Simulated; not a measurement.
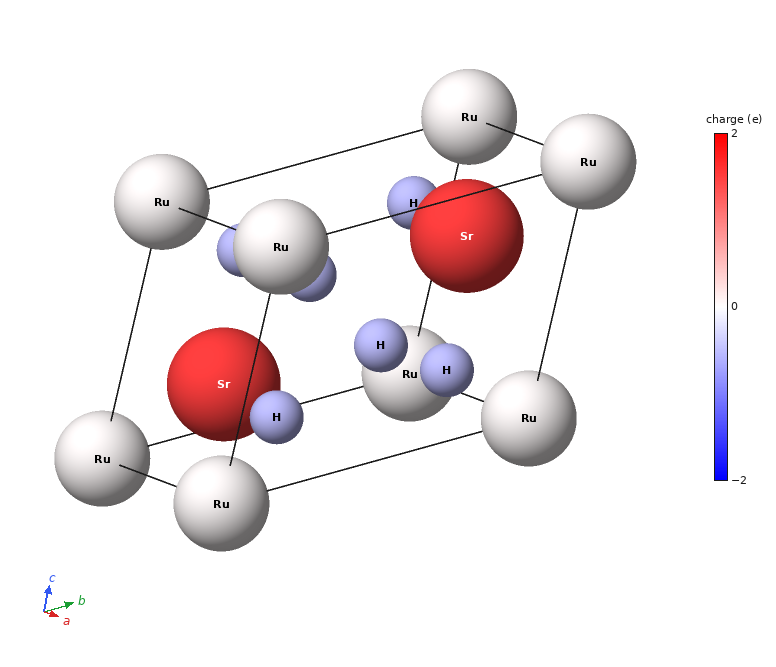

The crystal in a spheres-only representation, seen slightly off an axis. The simulation cell is outlined; an atom on or near a face, edge or corner is repeated at each equivalent position. The atoms of this Sr₂H₆Ru cell are coloured by their Bader charge.

Setup: unnamed code, DFT, PAW plane waves, r2SCAN; a cutoff energy of 500 eV, 6×6×6 k-mesh, Fermi-Dirac smearing of 0.1 eV, no spin polarisation.

What charges do the elements carry?

Answer. Most positive: Sr; most negative: H. Charges: about Sr +1.5 e; H -0.5 e; Ru 0.0 e.

About the cell: it is a structure as deposited in the Crystallography Open Database, scaled to 99.0 % of the listed volume, and it is unrelaxed. It was run through an electronic-structure code as a DFT input.

The run behind this (9 atoms in its input) took 88 s on one thread (processor not recorded). The program was a development build.
